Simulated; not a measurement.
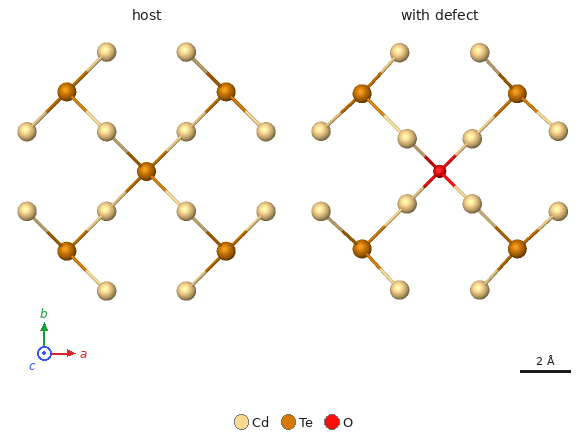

Left: perfect CdTe. Right: the same region with one point defect, after relaxing the atoms in a supercell of 54 sites. A ball-and-stick model of the atoms within 6.0 Å of one point, in a slice 4.2 Å thick across the line of sight, seen along the c axis.

Theory: DFT, PBE, plane-wave PAW, default files, scalar-relativistic. Settings: plane-wave cutoff 420 eV; k-point mesh 2 × 2 × 2; occupations fermi dirac; smearing width 0.01 eV; no spin polarisation. The axes drawn are those of the host's conventional cell.

Which defect is it?

Answer. A tellurium atom is replaced by oxygen.

The charge state of the cell is 0.

How does the lattice respond?

Answer. In the host the Te atom has 4 Cd at 2.78 Å; the O atom ends with 4 Cd at 2.27 Å. Of the host's atoms, a cadmium atom moves furthest from its site, by 0.51 Å. Relaxing the atoms from the host's sites lowers the energy by 2.12 eV.

A run of the calculation behind this (54 atoms in its input) took 5.1 min of wall time on 4 threads of Intel Xeon Platinum 8375C (Ice Lake), with a peak memory of 6.3 GiB. The machine was shared, and the program was a development build.
